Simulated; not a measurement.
**Run report: Ba6Ti6CO19, geometry relaxation (part 5 of 5)**

Continued. System: Ba6Ti6CO19 (slab, 32 atoms in the cell). Method: DFT PBE, scalar-relativistic, plane waves, PAW, PAW set soft_1, no spin polarisation; cutoff 420 eV, 2×2×1 k-mesh, Fermi–Dirac smearing of 0.02 eV. The structure derives from an entry of the Crystallography Open Database. The run did not end well. The input holds or restrains some coordinates. It belongs to a series of runs on one base structure; here: start relaxed.

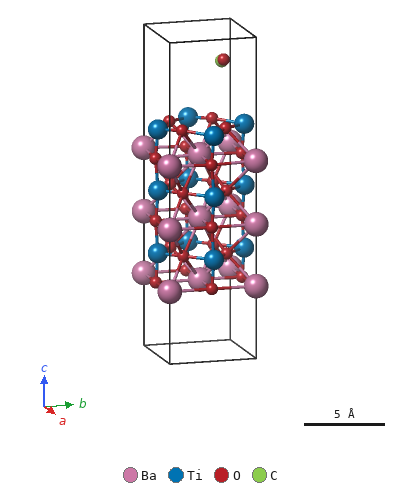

Fig. 1: The geometry at step 21 of the log (ball-and-stick view of the cell of the calculation, with the vacuum cut short, seen slightly off an axis).

## Trajectory as extended XYZ, continued
```
32
Lattice="5.6738 0.0000 0.0000 0.0000 5.6903 0.0000 0.0000 0.0000 20.9638" Properties=species:S:1:pos:R:3:forces:R:3 step=17 energy=-61771.60313
Ba    0.0000    0.0000    1.0000   -0.0004  -0.0300   0.1966
Ti    2.8366    0.0025    2.8748    0.0013   0.2358   0.0259
O     2.8369    5.6186    1.0000   -0.0011   0.0263  -0.2940
O     1.4256    1.3648    2.9052    0.0456  -0.1167  -0.0224
O     4.2466    1.3664    2.9035   -0.0398  -0.1196  -0.0169
Ba    2.8369    2.8451    1.0000   -0.0027  -0.0311   0.1969
Ti   -0.0011    2.8480    2.8776    0.0036   0.2404   0.0082
O     0.0000    2.7735    1.0000    0.0028   0.0286  -0.2773
O     4.2624    4.2113    2.9047    0.0460  -0.1211  -0.0243
O     1.4107    4.2118    2.9057   -0.0411  -0.1242  -0.0280
Ba    0.0026   -0.0129    4.9756   -0.0006   0.0475   0.0268
Ti    2.8420    0.0824    6.9174   -0.0029   0.0600   0.0698
O     2.8396    5.6251    4.9695    0.0005  -0.0366  -0.0039
O     1.4436    1.3060    6.9632    0.0078  -0.0245  -0.0393
O     4.2418    1.3049    6.9603   -0.0184  -0.0337  -0.0310
Ba    2.8367    2.8315    4.9760    0.0004   0.0577   0.0277
Ti   -0.0007    2.9260    6.9196    0.0112   0.0655   0.0450
O     0.0000    2.7810    4.9652    0.0022  -0.0367   0.0230
O     4.2755    4.1484    6.9645    0.0147  -0.0300  -0.0331
O     1.3972    4.1513    6.9633   -0.0087  -0.0380  -0.0284
Ba    0.0134   -0.0121    9.0658   -0.0116   0.0056   0.1010
Ti    2.8562    0.0729   10.8606   -0.0610  -0.0458   0.0313
O     2.8438    5.6073    8.9880   -0.0009  -0.0157  -0.0101
O     1.4570    1.2257   11.0278   -0.0035   0.0250  -0.0320
O     4.2314    1.2499   11.0044    0.0693   0.0339  -0.0035
Ba    2.8354    2.8330    9.0714    0.0120   0.0060   0.0597
Ti   -0.0033    2.9164   10.8611   -0.0118  -0.0671  -0.0038
O     0.0015    2.7531    8.9899    0.0068   0.0017  -0.0197
O     4.2880    4.0910   11.0081   -0.0067   0.0120  -0.0315
O     1.3916    4.0749   11.0055   -0.0107   0.0130   0.0480
C     0.4427    4.9199   14.0693    0.7220  -0.1957   0.4532
O     1.4245    4.6684   14.6045   -0.7244   0.2093  -0.4144
32
Lattice="5.6738 0.0000 0.0000 0.0000 5.6903 0.0000 0.0000 0.0000 20.9638" Properties=species:S:1:pos:R:3:forces:R:3 step=18 energy=-61771.63124
Ba    0.0000    0.0000    1.0000    0.0022  -0.0036   0.1953
Ti    2.8374    0.0187    2.8759    0.0014   0.2455   0.0441
O     2.8369    5.6186    1.0000    0.0042   0.0008  -0.2756
O     1.4291    1.3551    2.9053    0.0315  -0.1224  -0.0059
O     4.2459    1.3562    2.9046   -0.0287  -0.1262  -0.0047
Ba    2.8369    2.8451    1.0000    0.0005  -0.0055   0.1940
Ti    0.0001    2.8644    2.8774    0.0009   0.2422   0.0289
O     0.0000    2.7735    1.0000    0.0048  -0.0020  -0.2673
O     4.2659    4.2012    2.9041    0.0327  -0.1241  -0.0043
O     1.4097    4.2013    2.9043   -0.0300  -0.1269  -0.0041
Ba    0.0041   -0.0107    4.9854   -0.0018   0.0446   0.0187
Ti    2.8435    0.0808    6.9274   -0.0092   0.0311   0.0330
O     2.8403    5.6202    4.9789    0.0012  -0.0367  -0.0508
O     1.4449    1.3007    6.9696    0.0023  -0.0168  -0.0036
O     4.2420    1.3001    6.9672   -0.0071  -0.0181   0.0069
Ba    2.8384    2.8343    4.9848    0.0016   0.0478   0.0231
Ti    0.0021    2.9248    6.9269    0.0098   0.0425   0.0349
O     0.0021    2.7777    4.9757    0.0017  -0.0405  -0.0355
O     4.2791    4.1444    6.9708   -0.0025  -0.0185  -0.0034
O     1.3998    4.1455    6.9708    0.0048  -0.0201  -0.0060
Ba    0.0130   -0.0187    9.0870   -0.0061  -0.0003   0.0440
Ti    2.8550    0.0653   10.8763   -0.0106  -0.0328  -0.0011
O     2.8452    5.5984    9.0025   -0.0047  -0.0024   0.0152
O     1.4610    1.2248   11.0343   -0.0005  -0.0013  -0.0076
O     4.2377    1.2430   11.0195    0.0082  -0.0021  -0.0037
Ba    2.8373    2.8271    9.0874    0.0033   0.0154   0.0432
Ti   -0.0034    2.9063   10.8734    0.0028   0.0022   0.0360
O     0.0059    2.7501    9.0036   -0.0025  -0.0024  -0.0325
O     4.2886    4.0848   11.0216   -0.0203   0.0045  -0.0313
O     1.3886    4.0699   11.0332    0.0150   0.0177  -0.0001
C     0.3686    4.9491   14.2435    0.2343  -0.0590   0.1601
O     1.3693    4.7252   14.7423   -0.2383   0.0701  -0.1414
32
Lattice="5.6738 0.0000 0.0000 0.0000 5.6903 0.0000 0.0000 0.0000 20.9638" Properties=species:S:1:pos:R:3:forces:R:3 step=19 energy=-61771.65328
Ba    0.0000    0.0000    1.0000    0.0047   0.0338   0.1793
Ti    2.8383    0.0413    2.8776    0.0000   0.1668   0.0461
O     2.8369    5.6186    1.0000    0.0088  -0.0285  -0.2586
O     1.4322    1.3415    2.9060    0.0019  -0.0888   0.0119
O     4.2454    1.3421    2.9063   -0.0027  -0.0921   0.0103
Ba    2.8369    2.8451    1.0000    0.0033   0.0325   0.1765
Ti    0.0011    2.8870    2.8779    0.0016   0.1634   0.0345
O     0.0000    2.7735    1.0000    0.0063  -0.0360  -0.2589
O     4.2691    4.1872    2.9044    0.0043  -0.0889   0.0164
O     1.4090    4.1867    2.9038   -0.0047  -0.0902   0.0182
Ba    0.0051   -0.0060    4.9944   -0.0023   0.0397   0.0060
Ti    2.8441    0.0809    6.9349   -0.0098   0.0058   0.0173
O     2.8404    5.6158    4.9846    0.0027  -0.0325  -0.0491
O     1.4460    1.2977    6.9756   -0.0066  -0.0093   0.0130
O     4.2415    1.2972    6.9736    0.0047  -0.0045   0.0235
Ba    2.8404    2.8394    4.9929    0.0011   0.0385   0.0143
Ti    0.0049    2.9254    6.9329    0.0022   0.0183   0.0346
O     0.0043    2.7751    4.9833   -0.0005  -0.0412  -0.0448
O     4.2819    4.1425    6.9772   -0.0086  -0.0122   0.0089
O     1.4025    4.1419    6.9786    0.0086  -0.0062   0.0007
Ba    0.0115   -0.0236    9.1028    0.0006   0.0162   0.0162
Ti    2.8529    0.0599   10.8876    0.0066  -0.0042   0.0016
O     2.8453    5.5933    9.0150   -0.0050   0.0053  -0.0171
O     1.4610    1.2235   11.0398    0.0032   0.0027   0.0115
O     4.2394    1.2384   11.0322   -0.0174  -0.0053  -0.0014
Ba    2.8392    2.8240    9.0996   -0.0039   0.0122   0.0406
Ti   -0.0025    2.9029   10.8851    0.0184   0.0163   0.0262
O     0.0082    2.7477    9.0160   -0.0055   0.0050  -0.0452
O     4.2883    4.0833   11.0304   -0.0076  -0.0175  -0.0141
O     1.3889    4.0703   11.0506    0.0016  -0.0089  -0.0219
C     0.2986    4.9821   14.4193    0.2736  -0.0571   0.1422
O     1.3328    4.7761   14.8528   -0.2797   0.0674  -0.1379
32
Lattice="5.6738 0.0000 0.0000 0.0000 5.6903 0.0000 0.0000 0.0000 20.9638" Properties=species:S:1:pos:R:3:forces:R:3 step=20 energy=-61771.64520 accepted=F
Ba    0.0000    0.0000    1.0000    0.0027   0.0202   0.1106
Ti    2.8382    0.0467    2.8887   -0.0007  -0.0896  -0.0520
O     2.8369    5.6186    1.0000   -0.0007  -0.1063  -0.1715
O     1.4014    1.2721    2.9157    0.1807   0.1179  -0.0107
O     4.2756    1.2717    2.9135   -0.1869   0.1276  -0.0103
Ba    2.8369    2.8451    1.0000    0.0052   0.0221   0.1150
Ti    0.0013    2.8918    2.8873   -0.0083  -0.0805  -0.0012
O     0.0000    2.7735    1.0000    0.0088  -0.1010  -0.1846
O     4.2404    4.1194    2.9153    0.1675   0.1159  -0.0087
O     1.4397    4.1155    2.9177   -0.1770   0.1296  -0.0137
Ba   -0.0012    0.0094    4.9883    0.0111  -0.0594   0.1242
Ti    2.8366    0.0919    6.9432   -0.0040  -0.0457  -0.0445
O     2.8418    5.6154    4.9828   -0.0134  -0.0240   0.0677
O     1.4367    1.2958    6.9838   -0.0081   0.0143   0.0157
O     4.2298    1.3040    6.9895    0.0206  -0.0164   0.0077
Ba    2.8378    2.8475    4.9912   -0.0110  -0.0060   0.1016
Ti   -0.0024    2.9382    6.9466    0.0163  -0.0610  -0.1029
O    -0.0030    2.7617    4.9826    0.0030   0.0065   0.0760
O     4.2749    4.1448    6.9848   -0.0160   0.0241   0.0227
O     1.3956    4.1436    6.9797    0.0274   0.0158   0.0284
Ba    0.0025   -0.0063    9.1166   -0.0026  -0.0394  -0.0436
Ti    2.8424    0.0653   10.8981    0.0290   0.0225  -0.0040
O     2.8351    5.6009    9.0260   -0.0025  -0.0100   0.0031
O     1.4523    1.2313   11.0548   -0.0225   0.0207   0.0070
O     4.2285    1.2416   11.0445    0.0026  -0.0021  -0.0042
Ba    2.8339    2.8341    9.1157    0.0140  -0.0158  -0.0358
Ti   -0.0018    2.9121   10.8972   -0.0311  -0.0295  -0.0402
O     0.0058    2.7563    9.0244   -0.0077  -0.0004   0.0027
O     4.2844    4.0846   11.0395    0.0074   0.0135   0.0218
O     1.3864    4.0783   11.0546    0.0058   0.0195   0.0172
C     0.2593    5.0767   14.4600   -0.1350   0.0354  -0.0024
O     1.3491    4.8360   14.6690    0.1257  -0.0190   0.0088
32
Lattice="5.6738 0.0000 0.0000 0.0000 5.6903 0.0000 0.0000 0.0000 20.9638" Properties=species:S:1:pos:R:3:forces:R:3 step=21 energy=-61771.66637
Ba    0.0000    0.0000    1.0000    0.0030   0.0566   0.1606
Ti    2.8379    0.0571    2.8831    0.0011   0.0159  -0.0091
O     2.8369    5.6186    1.0000    0.0046  -0.0624  -0.2143
O     1.4271    1.3198    2.9100    0.0014  -0.0047   0.0209
O     4.2487    1.3208    2.9095   -0.0030  -0.0077   0.0205
Ba    2.8369    2.8451    1.0000    0.0030   0.0558   0.1595
Ti    0.0009    2.9025    2.8829   -0.0006   0.0130  -0.0082
O     0.0000    2.7735    1.0000    0.0056  -0.0646  -0.2171
O     4.2649    4.1662    2.9091    0.0010  -0.0056   0.0229
O     1.4129    4.1648    2.9092   -0.0043  -0.0058   0.0235
Ba    0.0027    0.0023    4.9998   -0.0005   0.0037  -0.0048
Ti    2.8408    0.0816    6.9417    0.0006   0.0035  -0.0366
O     2.8401    5.6104    4.9868   -0.0020  -0.0059   0.0210
O     1.4414    1.2944    6.9820    0.0045   0.0002   0.0196
O     4.2379    1.2962    6.9825   -0.0023  -0.0027   0.0221
Ba    2.8389    2.8472    4.9996    0.0005   0.0036  -0.0038
Ti    0.0026    2.9269    6.9408   -0.0016  -0.0011  -0.0349
O     0.0017    2.7660    4.9860    0.0014  -0.0046   0.0257
O     4.2791    4.1412    6.9833    0.0026  -0.0040   0.0180
O     1.4016    4.1396    6.9827   -0.0007   0.0024   0.0158
Ba    0.0086   -0.0201    9.1093   -0.0017  -0.0014   0.0017
Ti    2.8496    0.0601   10.8945   -0.0060   0.0016  -0.0047
O     2.8412    5.5939    9.0216   -0.0017   0.0017   0.0019
O     1.4573    1.2244   11.0491    0.0006   0.0035   0.0029
O     4.2350    1.2375   11.0385   -0.0019   0.0000  -0.0002
Ba    2.8374    2.8255    9.1090    0.0033   0.0004   0.0083
Ti   -0.0019    2.9039   10.8914    0.0112   0.0057   0.0013
O     0.0060    2.7487    9.0203   -0.0013   0.0011  -0.0065
O     4.2876    4.0818   11.0372   -0.0014  -0.0059  -0.0015
O     1.3887    4.0711   11.0527   -0.0078  -0.0049  -0.0065
C     0.2532    5.0414   14.4633    0.0819  -0.0132   0.0473
O     1.3265    4.8469   14.7869   -0.0894   0.0258  -0.0453
32
Lattice="5.6738 0.0000 0.0000 0.0000 5.6903 0.0000 0.0000 0.0000 20.9638" Properties=species:S:1:pos:R:3:forces:R:3 step=22 energy=-61771.66836
Ba    0.0000    0.0000    1.0000    0.0033   0.0578   0.1740
Ti    2.8379    0.0578    2.8829   -0.0008  -0.0013   0.0880
O     2.8369    5.6186    1.0000    0.0042  -0.0656  -0.1965
O     1.4271    1.3170    2.9156    0.0061   0.0066  -0.0247
O     4.2513    1.3148    2.9155   -0.0108   0.0073  -0.0264
Ba    2.8369    2.8451    1.0000    0.0012   0.0576   0.1735
Ti    0.0004    2.9030    2.8827    0.0006  -0.0025   0.0886
O     0.0000    2.7735    1.0000    0.0033  -0.0664  -0.1996
O     4.2617    4.1602    2.9153    0.0086   0.0080  -0.0248
O     1.4121    4.1620    2.9154   -0.0080   0.0055  -0.0239
Ba    0.0023    0.0042    5.0041    0.0003  -0.0048   0.0659
Ti    2.8403    0.0822    6.9443   -0.0033   0.0024   0.1192
O     2.8393    5.6106    4.9976    0.0000  -0.0068  -0.1259
O     1.4433    1.2971    6.9920   -0.0045   0.0005  -0.0369
O     4.2398    1.2935    6.9927   -0.0022   0.0053  -0.0363
Ba    2.8379    2.8491    5.0042    0.0000  -0.0046   0.0655
Ti    0.0012    2.9276    6.9432    0.0025  -0.0013   0.1257
O     0.0011    2.7655    4.9971   -0.0005  -0.0061  -0.1247
O     4.2752    4.1388    6.9927    0.0026   0.0040  -0.0359
O     1.3982    4.1424    6.9920    0.0059   0.0012  -0.0379
Ba    0.0063   -0.0185    9.1145    0.0044  -0.0055   0.0339
Ti    2.8473    0.0623   10.9007   -0.0057  -0.0101   0.0234
O     2.8399    5.5952    9.0307    0.0001   0.0010  -0.0584
O     1.4571    1.2292   11.0561   -0.0075  -0.0035  -0.0013
O     4.2352    1.2366   11.0458   -0.0026   0.0006  -0.0009
Ba    2.8363    2.8273    9.1153    0.0002  -0.0021   0.0336
Ti   -0.0028    2.9050   10.8961    0.0107  -0.0062   0.0340
O     0.0042    2.7496    9.0277   -0.0035  -0.0023  -0.0669
O     4.2849    4.0800   11.0453   -0.0093   0.0114   0.0005
O     1.3848    4.0745   11.0564    0.0134   0.0066  -0.0036
C     0.2057    5.1103   14.5181    0.0429  -0.0025   0.0273
O     1.3040    4.9123   14.7362   -0.0519   0.0162  -0.0284
32
Lattice="5.6738 0.0000 0.0000 0.0000 5.6903 0.0000 0.0000 0.0000 20.9638" Properties=species:S:1:pos:R:3:forces:R:3 step=23 energy=-61771.66441 accepted=F
Ba    0.0000    0.0000    1.0000    0.0023   0.0534   0.1869
Ti    2.8375    0.0562    2.8857   -0.0020  -0.0070   0.0627
O     2.8369    5.6186    1.0000    0.0011  -0.0706  -0.1714
O     1.4234    1.3114    2.9197    0.0347   0.0137  -0.0377
O     4.2550    1.3078    2.9192   -0.0381   0.0208  -0.0376
Ba    2.8369    2.8451    1.0000   -0.0007   0.0548   0.1877
Ti   -0.0001    2.9012    2.8856    0.0029  -0.0004   0.0669
O     0.0000    2.7735    1.0000    0.0014  -0.0684  -0.1729
O     4.2570    4.1535    2.9199    0.0371   0.0151  -0.0394
O     1.4145    4.1562    2.9205   -0.0343   0.0153  -0.0408
Ba    0.0011    0.0050    5.0103    0.0028  -0.0120   0.0078
Ti    2.8390    0.0841    6.9459   -0.0039  -0.0062   0.1019
O     2.8387    5.6110    4.9953    0.0004   0.0003  -0.0184
O     1.4430    1.2992    6.9963   -0.0042  -0.0011  -0.0460
O     4.2391    1.2944    6.9977   -0.0056   0.0012  -0.0494
Ba    2.8372    2.8489    5.0111   -0.0029  -0.0022   0.0046
Ti   -0.0003    2.9292    6.9462    0.0058  -0.0076   0.0924
O     0.0000    2.7642    4.9955   -0.0020   0.0034  -0.0196
O     4.2728    4.1390    6.9968    0.0090   0.0071  -0.0419
O     1.3960    4.1449    6.9953    0.0009  -0.0043  -0.0401
Ba    0.0044   -0.0165    9.1182    0.0037   0.0002   0.0147
Ti    2.8447    0.0640   10.9020   -0.0126  -0.0047   0.0329
O     2.8378    5.5982    9.0317    0.0026  -0.0040  -0.0294
O     1.4542    1.2308   11.0609   -0.0145   0.0118  -0.0120
O     4.2317    1.2370   11.0495    0.0128   0.0124  -0.0023
Ba    2.8355    2.8296    9.1209    0.0016  -0.0113   0.0012
Ti   -0.0024    2.9084   10.8991    0.0030  -0.0328  -0.0049
O     0.0022    2.7508    9.0283   -0.0021   0.0025  -0.0079
O     4.2833    4.0813   11.0494    0.0106   0.0080   0.0064
O     1.3846    4.0780   11.0541   -0.0003  -0.0024   0.0071
C     0.1725    5.1681   14.5471    1.2156  -0.2166   0.1097
O     1.2975    4.9602   14.6373   -1.2249   0.2317  -0.1112
32
Lattice="5.6738 0.0000 0.0000 0.0000 5.6903 0.0000 0.0000 0.0000 20.9638" Properties=species:S:1:pos:R:3:forces:R:3 step=24 energy=-61771.67021
Ba    0.0000    0.0000    1.0000    0.0027   0.0602   0.1745
Ti    2.8378    0.0594    2.8891   -0.0014  -0.0059  -0.0830
O     2.8369    5.6186    1.0000    0.0032  -0.0627  -0.1520
O     1.4278    1.3195    2.9142   -0.0007  -0.0014   0.0272
O     4.2492    1.3183    2.9137   -0.0016  -0.0013   0.0276
Ba    2.8369    2.8451    1.0000    0.0012   0.0609   0.1740
Ti    0.0005    2.9045    2.8890    0.0021  -0.0029  -0.0793
O     0.0000    2.7735    1.0000    0.0033  -0.0638  -0.1550
O     4.2634    4.1635    2.9137   -0.0001   0.0002   0.0275
O     1.4109    4.1645    2.9139    0.0005  -0.0014   0.0277
Ba    0.0019    0.0025    5.0058    0.0016   0.0046  -0.0347
Ti    2.8400    0.0826    6.9512   -0.0014  -0.0075  -0.1293
O     2.8392    5.6091    4.9898    0.0001   0.0055   0.0928
O     1.4427    1.2960    6.9896   -0.0022  -0.0034   0.0336
O     4.2375    1.2953    6.9897    0.0001  -0.0040   0.0362
Ba    2.8386    2.8473    5.0060   -0.0024   0.0070  -0.0357
Ti    0.0018    2.9279    6.9511    0.0027  -0.0111  -0.1352
O     0.0011    2.7642    4.9894    0.0004   0.0060   0.0953
O     4.2777    4.1404    6.9908    0.0009  -0.0037   0.0340
O     1.3990    4.1415    6.9895    0.0041  -0.0031   0.0341
Ba    0.0066   -0.0226    9.1175    0.0020   0.0098  -0.0339
Ti    2.8470    0.0589   10.9015   -0.0054   0.0071  -0.0321
O     2.8399    5.5938    9.0274    0.0005   0.0002   0.0524
O     1.4548    1.2250   11.0555    0.0045   0.0003   0.0104
O     4.2331    1.2353   11.0444   -0.0045  -0.0048   0.0128
Ba    2.8386    2.8233    9.1180   -0.0032   0.0079  -0.0327
Ti   -0.0002    2.9024   10.8980    0.0025  -0.0010  -0.0428
O     0.0047    2.7475    9.0247   -0.0016  -0.0010   0.0534
O     4.2878    4.0793   11.0447    0.0096  -0.0038   0.0157
O     1.3889    4.0712   11.0521   -0.0078  -0.0010   0.0180
C     0.1767    5.1563   14.5264    0.0906  -0.0106   0.0321
O     1.2801    4.9450   14.7039   -0.1005   0.0246  -0.0338
32
Lattice="5.6738 0.0000 0.0000 0.0000 5.6903 0.0000 0.0000 0.0000 20.9638" Properties=species:S:1:pos:R:3:forces:R:3 step=25 energy=-61771.67279
Ba    0.0000    0.0000    1.0000    0.0021   0.0561   0.1761
Ti    2.8376    0.0570    2.8871    0.0000   0.0094  -0.0156
O     2.8369    5.6186    1.0000    0.0027  -0.0649  -0.1633
O     1.4267    1.3179    2.9158    0.0067  -0.0052  -0.0017
O     4.2501    1.3167    2.9154   -0.0094  -0.0045  -0.0019
Ba    2.8369    2.8451    1.0000    0.0014   0.0564   0.1839
Ti    0.0004    2.9022    2.8870    0.0004   0.0128  -0.0157
O     0.0000    2.7735    1.0000    0.0030  -0.0641  -0.1667
O     4.2620    4.1616    2.9160    0.0131   0.0021  -0.0019
O     1.4125    4.1624    2.9161   -0.0128   0.0019  -0.0013
Ba    0.0016    0.0039    5.0004    0.0008  -0.0084   0.0299
Ti    2.8395    0.0824    6.9470   -0.0005  -0.0088  -0.0218
O     2.8389    5.6103    4.9928   -0.0002  -0.0014   0.0017
O     1.4415    1.2954    6.9894    0.0001   0.0037   0.0063
O     4.2379    1.2948    6.9895   -0.0039   0.0026   0.0055
Ba    2.8382    2.8476    5.0119   -0.0005   0.0024  -0.0484
Ti    0.0016    2.9274    6.9455   -0.0003   0.0003  -0.0126
O     0.0008    2.7645    4.9919    0.0005  -0.0020   0.0056
O     4.2769    4.1400    6.9896    0.0006   0.0035   0.0057
O     1.3995    4.1406    6.9880    0.0033   0.0053   0.0109
Ba    0.0044   -0.0187    9.1177    0.0101   0.0004  -0.0303
Ti    2.8452    0.0636   10.8994   -0.0014  -0.0050  -0.0281
O     2.8399    5.5943    9.0274   -0.0008   0.0088   0.0006
O     1.4545    1.2309   11.0503   -0.0049  -0.0072   0.0205
O     4.2319    1.2397   11.0413   -0.0026  -0.0136   0.0208
Ba    2.8386    2.8279    9.1096   -0.0092  -0.0024   0.0258
Ti   -0.0012    2.9068   10.8938    0.0045  -0.0224  -0.0162
O     0.0024    2.7498    9.0232    0.0008   0.0013  -0.0023
O     4.2872    4.0826   11.0441   -0.0011   0.0088   0.0139
O     1.3878    4.0746   11.0466    0.0071   0.0186   0.0223
C     0.1562    5.1450   14.5657    0.1079  -0.0118   0.0229
O     1.2721    4.9396   14.6425   -0.1175   0.0268  -0.0247
```

Time and hardware: the PBE relaxation behind this (32 atoms in its input) lasted 7.5 min of wall time on 2 threads of Arm Neoverse V1, with a peak memory of 1.6 GiB. Launch command: `dft run input.yaml --threads 2 --pin off --max-ram 5120MiB --backend cpu --events-out ev --progress --plain --runs-dir out`. The host was shared, and the program was a development build.
